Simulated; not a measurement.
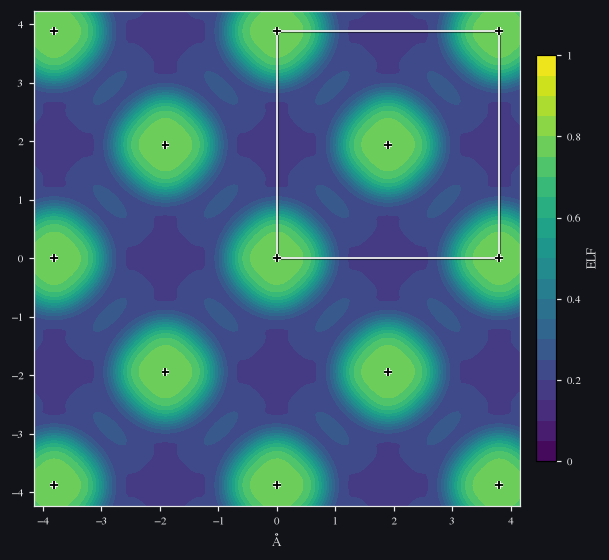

The electron localisation function on a plane through atoms (crosses mark nuclei in the plane).

Theory: DFT, PBE, PAW with the program's default frozen-core files, scalar-relativistic.

Candidates:
A. Ta, a = 3.03 Å, b = 3.03 Å, c = 7.09 Å, α = 90.00°, β = 90.00°, γ = 120.00°. Space group R-3m; changed on purpose from its base cell (equal xy, yz and zx shear strains of -3 %, PAW files); computed without spin polarisation.
B. ZrN, a = 3.23 Å, b = 3.23 Å, c = 4.61 Å, α = 90.00°, β = 90.00°, γ = 90.00°. Space group I4/mmm; changed on purpose from its base cell (zz strain of +1 %, PAW files); computed without spin polarisation.
C. Rh, a = 2.74 Å, b = 2.74 Å, c = 3.80 Å, α = 90.00°, β = 90.00°, γ = 90.00°. Space group I4/mmm; changed on purpose from its base cell (equal xx and yy strain of +2 %, PAW files); computed pressure about −4 GPa in this cell; computed without spin polarisation.

**Which candidate gave the map?**

Candidate C: Rh on the (11̄0) plane of the conventional cell, which holds Rh. Rh–Rh (2.72 Å): the ELF is about 0.25 at the midpoint (no shared electron pair shows on this line).

Time and hardware: 3 timed runs behind this needed 3.3 to 6.9 s of wall time each, on one thread of Arm Neoverse V1. Launch command: `dft run input.yaml --threads 1 --pin off --max-ram 3072MiB --backend cpu --events-out ev --progress --plain --runs-dir out`. The hosts were shared with other jobs. The program was a development build.
